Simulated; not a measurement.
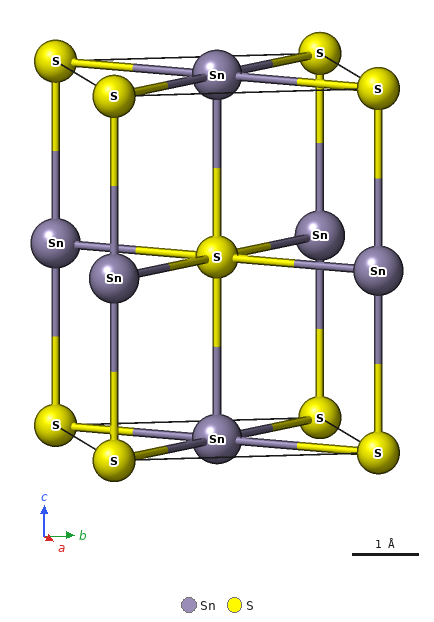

Fig. 1: The structure (ball-and-stick view of the cell 2 times as large as that of the calculation, set on its symmetry axes, seen slightly off an axis).

**SnS: single-point calculation**

- system: SnS (I4/mmm, 2 atoms in the cell)
- method: DFT PBEsol, scalar-relativistic, plane waves, PAW, no spin polarisation

The structure derives from an entry of the Crystallography Open Database. It belongs to a series of runs on one base structure; here: strain -0.0400 x Voigt [0, 1, 0, 0, 0, 0], atoms carried along.

### Log
```
Engine: dft, x86_64-unknown-linux-gnu
Pseudopotentials: kind: paw
Pseudopotential: Sn, paw, valence charge 14, recommended cutoff 420 eV (normal), Sn.paw
Pseudopotential: S, paw, valence charge 6, recommended cutoff 420 eV (normal), S.paw
Functional definition: PBEsol
  exchange = pbesol_x
  correlation = pbesol_c
Crystal: 2 atoms, lattice volume = 46.827 Å³
Basis set: ecut = 420 eV, 925 PW (Γ), exchange–correlation on 54×60×54 points (8 copies of the dense FFT grid, shifted against one another)
Bands: 14, of which v1, the nominal top of the filled ones, is band 10 counted from 1 (9 counted from 0)
Symmetry: 16 space group operations
Space group: I4/mmm (ITA 139), of the structure as read, at distance tolerance 3.6e-5 Å
k-points: 59 of 512
Non-local potential: Sn, projectors of the file, l = 0: 2, l = 1: 2, l = 2: 2, l = 3: 2
Non-local potential: S, projectors of the file, l = 0: 2, l = 1: 2, l = 2: 2
PAW form: soft (Blöchl's): semilocal exchange-correlation on the pseudo side does not see the compensation charge
PAW frozen core: Sn, regenerated for the run's functional, and the local potential with it (the file was generated under x = pbe(κ = 0.804, μ = 0.2195149727645171), c = pbe(β = 0.06672455060314922))
PAW frozen core: S, regenerated for the run's functional, and the local potential with it (the file was generated under x = pbe(κ = 0.804, μ = 0.2195149727645171), c = pbe(β = 0.06672455060314922))
PAW one-centre angular grid: Sn, 590 points (default); XC on 64 Gauss nodes
PAW one-centre angular grid: S, 110 points (default); XC on 64 Gauss nodes
Initial density: superposition of atomic densities (neutral atoms: chi_scale 0, normalization atom), corrected by the library's trained network
Initial wavefunctions: pseudopotential atomic-orbital guess
Functional: x = pbesol(κ = 0.804, μ = 0.12345679012345678), c = pbesol(β = 0.046)
SCF iter   1: F=—  HF=-6835.549169 eV  |F-HF|=—  |Δ(HF+E_count)|=         —  Δρ=4.98e-3  dr2=1.99e-2  ethr=1.77e-3  ⟨swp⟩=5.8  Hψ=4814  notcnv=0
preconditioner: auto → none  [insulator: Δε(μ)=0.677 eV  Ē_g=17.597 eV  σ=0.050 eV  W_gap=1.00  n_scr=14 (ndim 8)  ℏωp=24.3 eV  f_vac=0.000  D(μ)=0.00/eV (n_scr^D=0)  ε∞_Penn≈2.9]
SCF iter   2: F=—  HF=-6835.542376 eV  |F-HF|=—  |Δ(HF+E_count)|=   6.79e-3  Δρ=2.03e-3  dr2=3.60e-3  ethr=9.97e-5  ⟨swp⟩=2.2  Hψ=1602  notcnv=0
SCF iter   3: F=—  HF=-6835.541391 eV  |F-HF|=—  |Δ(HF+E_count)|=   9.85e-4  Δρ=3.18e-4  dr2=5.85e-5  ethr=1.80e-5  ⟨swp⟩=2.1  Hψ=1048  notcnv=0
SCF iter   4: F=—  HF=-6835.541373 eV  |F-HF|=—  |Δ(HF+E_count)|=   1.80e-5  Δρ=5.86e-5  dr2=1.66e-6  ethr=2.92e-7  ⟨swp⟩=2.8  Hψ=1375  notcnv=0
SCF iter   5: F=—  HF=-6835.541372 eV  |F-HF|=—  |Δ(HF+E_count)|=   8.86e-7  Δρ=2.02e-5  dr2=1.61e-7  ethr=8.32e-9  ⟨swp⟩=2.0  Hψ=1416  notcnv=0
SCF iter   6: F=-6835.541372 eV  HF=-6835.541372 eV  |F-HF|=2.67e-9  |Δ(HF+E_count)|=   6.71e-8  Δρ=3.07e-6  dr2=1.48e-9  ethr=5.00e-10  ⟨swp⟩=9.4  Hψ=5923  notcnv=0
SCF 1 converged in 6 iterations: F = -6835.541372 eV  dr2 = 1.48e-9
  greatest PAW one-centre occupation: 0.993 electrons in one spin orbital (limit 2), on the Sn atom at site 0 (counted from 0), in its partial waves of l = 2
SCF converged after 6 iterations
Free energy (F): -6835.541372 eV
Harris-Foulkes:  -6835.541372 eV  (|F-HF|=2.67e-9)
Internal energy: -6835.541372 eV  (E = F + TS)
E sigma→0 (E₀):  -6835.541372 eV
Fermi energy:    9.354293 eV
--- Per-component energies (eV) ---
  E_band       = -92.359514
  E_kinetic    = 292.122783
  E_local      = -1027.833249  (includes V_loc(G=0)·N_el)
  E_nonlocal   = -2.226925
  E_hartree    = 592.093968
  E_xc         = -476.519195
  E_vxc        = -185.351127  (∫ρ·V_xc dr)
  E_paw        = -4645.336485  (= ΣΔE_a)
  E_vpaw       = -353.257820  (= ΣTr[D̂ρ^β])
  E_aug_tail   = 0.000001  (compensation charges beyond the density's cutoff)
  E_ewald      = -1568.189059
  E_core_change = 0.346789  (= ΣΔE_core)
  E_smearing   = -0.000000  (= −TS)
  E_closure    = 0.000000  (closes the sum)
  Σ components = -6835.541372   (vs F -6835.541372, Δ=0.00e0)
--- Forces (eV/Å), atoms counted from 1 ---
  atom   1  Sn     0.00000000    -0.00000000     0.00000000
  atom   2  S     -0.00000000     0.00000000    -0.00000000
  max |Σ_I F_I| component: 8.60e-29 eV/Å
--- Stress (GPa, compression-positive) ---
       -1.266989       0.000000      -0.000000
        0.000000       5.111578      -0.000000
       -0.000000      -0.000000      -1.266989
  P = ⅓ Tr σ = 0.8592 GPa (8.592 kbar)
--- Band table (eV; the first three rows and the last of 59) ---
  k-point 0: bands = ["-12.4280", "-12.4268", "-12.4215", "-12.4215", "-12.4139", "-5.2110", "4.4322", "6.1281", "6.5209", "6.5209", "13.7644", "13.7644", "14.8072", "14.8083"]
  k-point 1: bands = ["-12.4279", "-12.4270", "-12.4202", "-12.4182", "-12.4147", "-5.0747", "3.5702", "6.2956", "6.5181", "7.1183", "12.6838", "12.8385", "13.6045", "15.1697"]
  k-point 2: bands = ["-12.4319", "-12.4268", "-12.4209", "-12.4107", "-12.4090", "-4.7004", "2.2066", "6.4271", "6.5272", "8.0645", "11.2801", "11.5741", "12.1808", "15.4509"]
  k-point 58: bands = ["-12.4696", "-12.4423", "-12.4105", "-12.3868", "-12.3868", "-3.4609", "2.8609", "3.1085", "4.8502", "4.8502", "11.7659", "14.6320", "14.6320", "15.1763"]
```

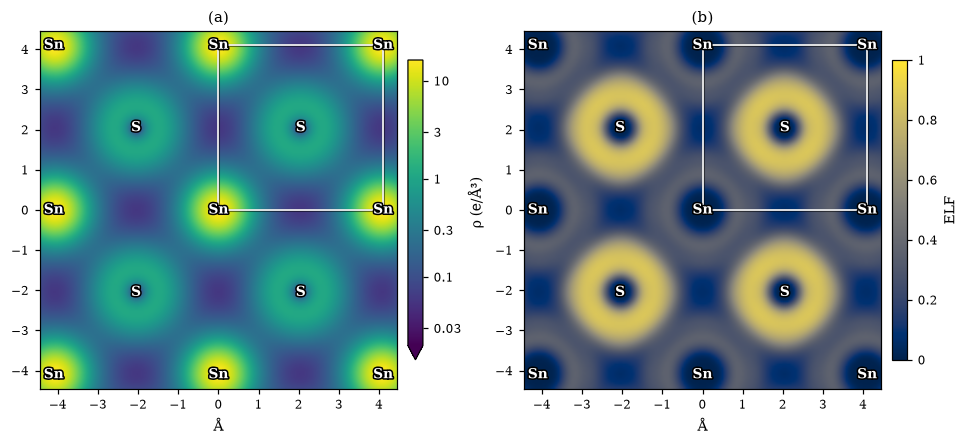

Fig. 2: (a) valence electron density; (b) ELF on the (001) plane of the conventional cell. The plane passes through Sn and S nuclei. Sn–S (2.90 Å): ρ is about 0.24 e/Å³ halfway; the ELF peaks at about 0.85 in the valence shell of S, 0.8 Å from its nucleus, and drops to about 0.30 between the two atoms. Away from the nuclei the density in this plane falls to 0.06 e/Å³ at its lowest. In a PAW calculation such maps are meaningful between the atoms, not at the nuclei.

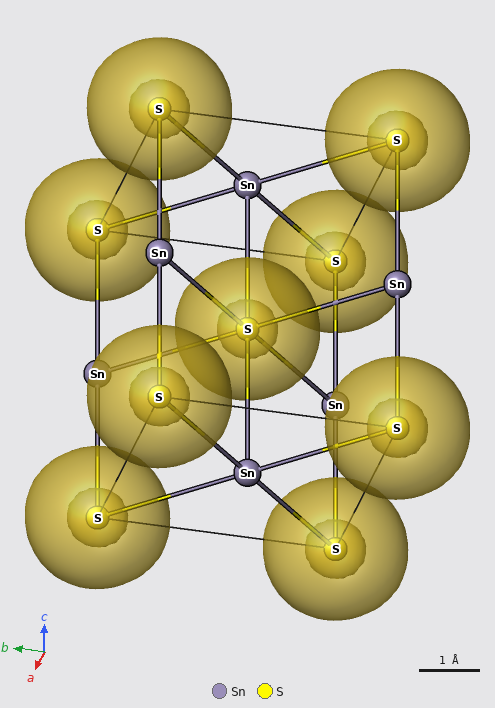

Fig. 3: Isosurface of the electron localisation function at 0.65 (yellow), seen at an oblique angle. Core shells and regions of very low density are left out. Sticks mark near contacts. The outline is the cell set on symmetry axes. Along the contacts the grid gives the following. Sn–S (2.78 Å): the ELF peaks at about 0.85 in the valence shell of S, 0.8 Å from its nucleus, and drops to about 0.30 between the two atoms. Sn–S (2.90 Å): the ELF peaks at about 0.85 in the valence shell of S, 0.8 Å from its nucleus, and drops to about 0.30 between the two atoms.

The run was set up as follows.

### Input
```yaml
crystal:
  lattice:
    - [0.0, 2.784, 2.9]
    - [2.9, 0.0, 2.9]
    - [2.9, 2.784, 0.0]
  atoms:
    - { symbol: Sn, position: [0.5, 0.5, 0.5] }
    - { symbol: S, position: [0.0, 0.0, 0.0] }
basis:
  ecutwfc: 420
kpoints:
  mp_grid: { grid: [8, 8, 8] }
hamiltonian:
  xc: pbesol
scf:
  occupations: { method: gaussian, width: 0.05 }
output:
  forces: true
  stress: true
  eigenvalues: true
  write_density: true
  write_potential: true
  elf: true
  volumetric_format: npy
```

Launched with:
```bash
dft run input.yaml --threads 1 --pin off --max-ram 2560MiB --backend cpu --events-out ev --progress --plain --runs-dir out
```

### Summary

```csv
quantity,value
outcome,converged
space group (tolerance 0.01 Å),I4/mmm (139)
electrons treated,20
free energy,−6835.5414 eV
Fermi energy,9.354 eV
gap on the k-point mesh,0.69 eV
pressure,0.86 GPa
largest force (length of the vector),under 0.001 eV/Å
hardware,"1 thread of Intel Xeon @ 2.50GHz (Skylake/Cascade Lake), 189 GiB of memory available, shared host"
wall time,6.2 s
peak memory,0.36 GiB
```
